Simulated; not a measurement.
**What a change does: geometry relaxation on HfO$_{2}$**

System: HfO$_{2}$ (P4₂/mnm, 6 atoms in the cell).
Method of run A: DFT PBE, scalar-relativistic, plane waves, PAW, no spin polarisation.

The structure derives from a Materials Project entry. Text and figures count atoms from 1; the logs count them from 0 in places.

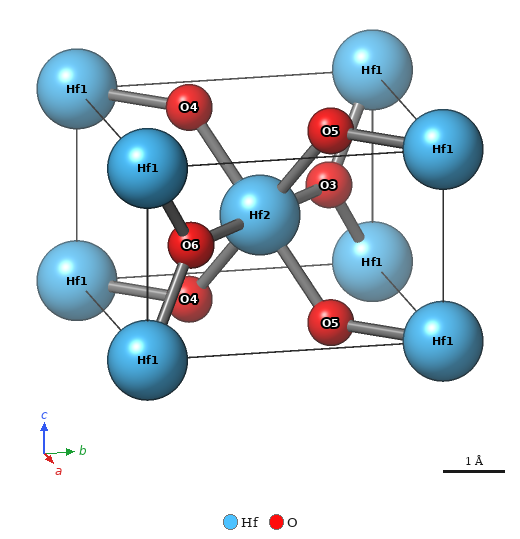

Fig. 1: The starting structure (ball-and-stick view of the cell of the calculation, seen slightly off an axis; atoms are numbered from 1 in the order of the input).

Input, run A:
```yaml
crystal:
  lattice:
    - [5.0581323323, 0.0, 0.0]
    - [0.0, 5.0581323323, 0.0]
    - [0.0, 0.0, 3.3155210067]
  atoms:
    - { symbol: Hf, position: [0.0, 0.0, 0.0] }
    - { symbol: Hf, position: [0.5, 0.5, 0.5] }
    - { symbol: O, position: [0.1934561951, 0.8065438049, 0.5] }
    - { symbol: O, position: [0.3065438049, 0.3065438049, 0.0] }
    - { symbol: O, position: [0.6934561951, 0.6934561951, 0.0] }
    - { symbol: O, position: [0.8065438049, 0.1934561951, 0.5] }
basis:
  ecutwfc: 420
kpoints:
  mp_grid: { grid: [6, 6, 8] }
hamiltonian:
  xc: pbe
scf:
  occupations: { method: gaussian, width: 0.02 }
output:
  forces: true
  stress: true
  eigenvalues: true
relax:
  adjacent_minimum: "off"
  f_tol: 0.01
  max_steps: 30
  cell: { stress_tol: 0.1, fix: [volume] }
```

Command:
```bash
dft run input.yaml --threads 1 --pin off --max-ram 2560MiB --backend cpu --events-out ev --progress --plain --runs-dir out
```

Hardware: 1 thread of Intel Xeon @ 2.90GHz (Ice Lake), 176 GiB of memory available, shared host.

Output, shortened to warnings, some set-up lines, iterations and results (run A):
```
Basis set: ecut = 420 eV, 1679 PW (Γ), exchange–correlation on 72×72×48 points (8 copies of the dense FFT grid, shifted against one another)
Symmetry: 16 space group operations
k-points: 50 of 288
Initial density: superposition of atomic densities (neutral atoms: chi_scale 0, normalization atom), corrected by the library's trained network
[...]
SCF iter   1: F=—  HF=-33722.793022 eV  |F-HF|=—  |Δ(HF+E_count)|=         —  Δρ=3.18e-3  dr2=7.08e-3  ethr=1.77e-3  ⟨swp⟩=5.7  Hψ=7348  notcnv=0  defer=2
SCF iter   2: F=—  HF=-33722.793413 eV  |F-HF|=—  |Δ(HF+E_count)|=   3.91e-4  Δρ=1.57e-3  dr2=1.33e-3  ethr=9.32e-6  ⟨swp⟩=2.0  Hψ=4513  notcnv=0  defer=88
SCF iter   3: F=—  HF=-33722.793543 eV  |F-HF|=—  |Δ(HF+E_count)|=   1.29e-4  Δρ=7.41e-4  dr2=4.18e-4  ethr=1.75e-6  ⟨swp⟩=3.0  Hψ=4098  notcnv=0  defer=88
SCF iter   4: F=—  HF=-33722.793631 eV  |F-HF|=—  |Δ(HF+E_count)|=   8.82e-5  Δρ=1.65e-4  dr2=2.01e-5  ethr=5.51e-7  ⟨swp⟩=2.0  Hψ=3981  notcnv=0  defer=88
SCF iter   5: F=—  HF=-33722.793473 eV  |F-HF|=—  |Δ(HF+E_count)|=   1.57e-4  Δρ=9.45e-5  dr2=5.41e-6  ethr=2.64e-8  ⟨swp⟩=2.1  Hψ=3884  notcnv=0  defer=88
[... 21 lines ...]
SCF iter   4: F=—  HF=-33722.800132 eV  |F-HF|=—  |Δ(HF+E_count)|=   1.26e-6  Δρ=3.10e-6  dr2=6.05e-9  ethr=5.12e-11  ⟨swp⟩=2.0  Hψ=3713  notcnv=0
SCF iter   5: F=—  HF=-33722.800132 eV  |F-HF|=—  |Δ(HF+E_count)|=   8.13e-8  Δρ=8.68e-7  dr2=6.12e-10  ethr=7.96e-12  ⟨swp⟩=2.2  Hψ=3802  notcnv=0
SCF iter   6: F=-33722.800132 eV  HF=-33722.800132 eV  |F-HF|=2.62e-10  |Δ(HF+E_count)|=  5.82e-10  Δρ=3.79e-7  dr2=4.58e-11  ethr=1.00e-12  ⟨swp⟩=4.3  Hψ=8275  notcnv=0
SCF 4 converged in 6 iterations: F = -33722.800132 eV  dr2 = 4.58e-11
relax step   4: F+E_penalty+E_count = -33722.80013195 eV  Δ(F+E_penalty+E_count) = -6.260e-5 eV  max|allowed force component| = 2.758e-3 eV/Å  Δτ_max = 0.0000 Å  P = -15.343 …
basis re-selected at this cell: Δ(F+E_penalty+E_count) = -6.260e-5 eV, ΔP = +0.001 GPa vs the last step (what re-selecting the basis moved, of the pressure what is left beyond the Pulay correction that the steps carried, after the strain that the cell walked since its last selection, with what the …
SCF converged after 6 iterations
Free energy (F): -33722.800132 eV
Harris-Foulkes:  -33722.800132 eV  (|F-HF|=2.62e-10)
Internal energy: -33722.800132 eV  (E = F + TS)
E sigma→0 (E₀):  -33722.800132 eV
Fermi energy:    12.327646 eV
--- Per-component energies (eV) ---
  E_band       = -290.906168
  E_kinetic    = 1524.607343
  E_local      = -13722.449471  (includes V_loc(G=0)·N_el)
  E_nonlocal   = -2296.169270
  E_hartree    = 6195.500591
  E_xc         = -889.733085
  E_vxc        = -901.560501  (∫ρ·V_xc dr)
  E_paw        = -14483.067434  (= ΣΔE_a)
  E_vpaw       = 2713.654481  (= ΣTr[D̂ρ^β])
  E_aug_tail   = 0.009682  (compensation charges beyond the density's cutoff)
  E_ewald      = -10051.498487
  E_smearing   = -0.000000  (= −TS)
  E_closure    = -0.000000  (closes the sum)
  Σ components = -33722.800132   (vs F -33722.800132, Δ=0.00e0)
--- Forces (eV/Å), atoms counted from 1 ---
  atom   1  Hf     0.00000000    -0.00000000     0.00000000
  atom   2  Hf     0.00000000    -0.00000000     0.00000000
  atom   3  O     -0.00275769     0.00275769     0.00000000
  atom   4  O      0.00275769     0.00275769     0.00000000
  atom   5  O     -0.00275769    -0.00275769     0.00000000
  atom   6  O      0.00275769    -0.00275769     0.00000000
  max |Σ_I F_I| component: 3.47e-18 eV/Å
--- Stress (GPa, compression-positive) ---
      -15.326544      -0.000000       0.000000
       -0.000000     -15.326544       0.000000
        0.000000       0.000000     -15.375053
  P = ⅓ Tr σ = -15.3427 GPa (-153.427 kbar)
--- Relaxed structure (3 steps of the walk, 3 accepted, 1 SCFs on fresh bases) ---
  F+E_penalty+E_count = -33722.80013195 eV   max|allowed force component| = 2.758e-3 eV/Å   (the final SCF, on the basis selected at the relaxed cell)
  cell:  # Å, volume = 84.8266 Å³
    - [5.073953244048597, 1.1085534156563005e-34, 0.0]
    - [1.1085534156563005e-34, 5.073953244048597, 0.0]
    - [0.0, 0.0, 3.2948772268389455]
  atoms:
    - { symbol: Hf, position: [-1.714786567464127e-19, 6.43044962799047e-20, 0.0] }
[...]
```

The input of run B differs as follows (lines with − go, lines with + come):
```diff
+  symmetry: { detect: false }
-  mp_grid: { grid: [6, 6, 8] }
+  mp_grid: { grid: [5, 5, 6] }
```

What does this change do to the results?

The free energy of run B is 0.04 meV per atom higher, which measures how much it depends on this numerical setting. The SCF takes 30 iterations over all geometry steps against 23. The irreducible k-points go from 50 to 76. On the same kind of shared host run B took about 3.2 times as long.

Output, shortened to warnings, some set-up lines, iterations and results (run B):
```
Basis set: ecut = 420 eV, 1679 PW (Γ), exchange–correlation on 72×72×48 points (8 copies of the dense FFT grid, shifted against one another)
Symmetry: 1 space group operations
k-points: 76 of 150 (time reversal used)
Initial density: superposition of atomic densities (neutral atoms: chi_scale 0, normalization atom), corrected by the library's trained network
[...]
SCF iter   1: F=—  HF=-33722.789802 eV  |F-HF|=—  |Δ(HF+E_count)|=         —  Δρ=3.18e-3  dr2=7.11e-3  ethr=1.77e-3  ⟨swp⟩=5.4  Hψ=11114  notcnv=0  defer=3
SCF iter   2: F=—  HF=-33722.790185 eV  |F-HF|=—  |Δ(HF+E_count)|=   3.82e-4  Δρ=1.57e-3  dr2=1.34e-3  ethr=9.36e-6  ⟨swp⟩=2.0  Hψ=6857  notcnv=0  defer=135
SCF iter   3: F=—  HF=-33722.790312 eV  |F-HF|=—  |Δ(HF+E_count)|=   1.28e-4  Δρ=7.44e-4  dr2=4.21e-4  ethr=1.76e-6  ⟨swp⟩=3.0  Hψ=6385  notcnv=0  defer=135
SCF iter   4: F=—  HF=-33722.790403 eV  |F-HF|=—  |Δ(HF+E_count)|=   9.09e-5  Δρ=1.66e-4  dr2=2.02e-5  ethr=5.54e-7  ⟨swp⟩=2.0  Hψ=6064  notcnv=0  defer=135
SCF iter   5: F=—  HF=-33722.790252 eV  |F-HF|=—  |Δ(HF+E_count)|=   1.51e-4  Δρ=9.47e-5  dr2=5.45e-6  ethr=2.66e-8  ⟨swp⟩=2.1  Hψ=5923  notcnv=0  defer=135
[... 30 lines ...]
SCF iter   4: F=—  HF=-33722.799866 eV  |F-HF|=—  |Δ(HF+E_count)|=   5.41e-8  Δρ=2.71e-6  dr2=3.88e-9  ethr=3.61e-11  ⟨swp⟩=2.0  Hψ=5424  notcnv=0
SCF iter   5: F=—  HF=-33722.799866 eV  |F-HF|=—  |Δ(HF+E_count)|=   5.50e-8  Δρ=9.82e-7  dr2=6.36e-10  ethr=5.10e-12  ⟨swp⟩=2.0  Hψ=5776  notcnv=0
SCF iter   6: F=-33722.799866 eV  HF=-33722.799866 eV  |F-HF|=8.00e-11  |Δ(HF+E_count)|=  3.64e-11  Δρ=3.55e-7  dr2=6.69e-11  ethr=1.00e-12  ⟨swp⟩=4.2  Hψ=12460  notcnv=0
SCF 5 converged in 6 iterations: F = -33722.799866 eV  dr2 = 6.69e-11
relax step   5: F+E_penalty+E_count = -33722.79986602 eV  Δ(F+E_penalty+E_count) = -3.997e-5 eV  max|allowed force component| = 1.077e-3 eV/Å  Δτ_max = 0.0000 Å  P = -15.339 …
basis re-selected at this cell: Δ(F+E_penalty+E_count) = -3.997e-5 eV, ΔP = +0.003 GPa vs the last step (what re-selecting the basis moved, of the pressure what is left beyond the Pulay correction that the steps carried, after the strain that the cell walked since its last selection, with what the …
WARN: the relaxation ended near the 16 symmetry operations of its rattled start. A stable structure does so, and so can a saddle point along a move or strain that wasn't checked. `relax.random_displacement` or `relax.escape_saddle: true` tries the moves, and a distorted `crystal.lattice` a strain
SCF converged after 6 iterations
Free energy (F): -33722.799866 eV
Harris-Foulkes:  -33722.799866 eV  (|F-HF|=8.00e-11)
Internal energy: -33722.799866 eV  (E = F + TS)
E sigma→0 (E₀):  -33722.799866 eV
Fermi energy:    12.328530 eV
--- Per-component energies (eV) ---
  E_band       = -290.888690
  E_kinetic    = 1524.611306
  E_local      = -13722.412313  (includes V_loc(G=0)·N_el)
  E_nonlocal   = -2296.168754
  E_hartree    = 6195.488707
  E_xc         = -889.733527
  E_vxc        = -901.561170  (∫ρ·V_xc dr)
  E_paw        = -14483.067664  (= ΣΔE_a)
  E_vpaw       = 2713.655381  (= ΣTr[D̂ρ^β])
  E_aug_tail   = 0.009682  (compensation charges beyond the density's cutoff)
  E_ewald      = -10051.527302
  E_smearing   = -0.000000  (= −TS)
  E_closure    = -0.000000  (closes the sum)
  Σ components = -33722.799866   (vs F -33722.799866, Δ=0.00e0)
--- Forces (eV/Å), atoms counted from 1 ---
  atom   1  Hf    -0.00027225     0.00087846     0.00000937
  atom   2  Hf    -0.00058748     0.00061137     0.00022171
  atom   3  O      0.00067859     0.00005595    -0.00018917
  atom   4  O      0.00058526    -0.00107808     0.00001722
  atom   5  O     -0.00030063    -0.00073006     0.00000744
  atom   6  O     -0.00010421     0.00025485    -0.00006757
  max |Σ_I F_I| component: 7.50e-6 eV/Å
--- Stress (GPa, compression-positive) ---
      -15.316522      -0.000136       0.000028
       -0.000136     -15.315173      -0.000316
        0.000028      -0.000316     -15.384464
  P = ⅓ Tr σ = -15.3387 GPa (-153.387 kbar)
--- Relaxed structure (4 steps of the walk, 4 accepted, 1 SCFs on fresh bases) ---
[...]
```

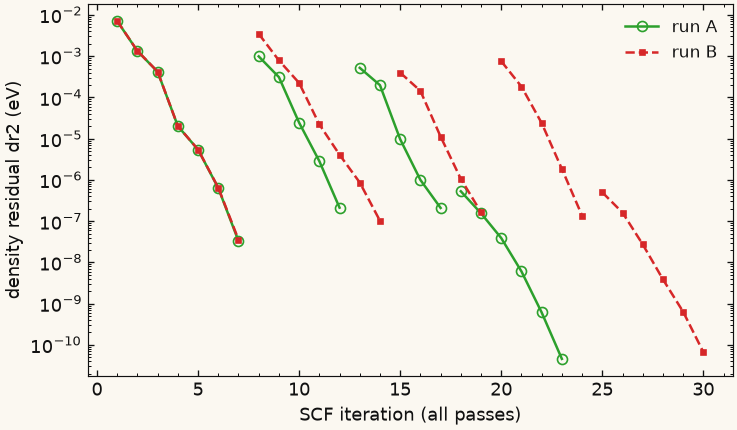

Fig. 2: Convergence of the two runs: density residual dr2 against the SCF iteration. A break in a curve parts two SCF passes. Run A takes 23 iterations in all, and run B takes 30.

The two runs side by side:

| quantity | run A | run B |
| --- | --- | --- |
| outcome | converged | converged |
| free energy per atom (eV) | −5620.4667 | −5620.4666 |
| gap on the mesh (eV) | 3.69 | 3.69 |
| pressure (GPa) | −15.34 | −15.34 |
| largest force (eV/Å) | 0.004 | 0.001 |
| SCF iterations | 23 | 30 |
| irreducible k-points | 50 | 76 |
| wall time (shared host) | 39 s | 2.1 min |

For both runs: Spin–orbit coupling is left out, which matters for Hf. For run A: The cell is under a tension of 15.3 GPa at this level, so it is not at its volume of zero pressure. For run B: These settings are looser than, or depart from, a standard set-up, so the numbers are not reference values for this system.
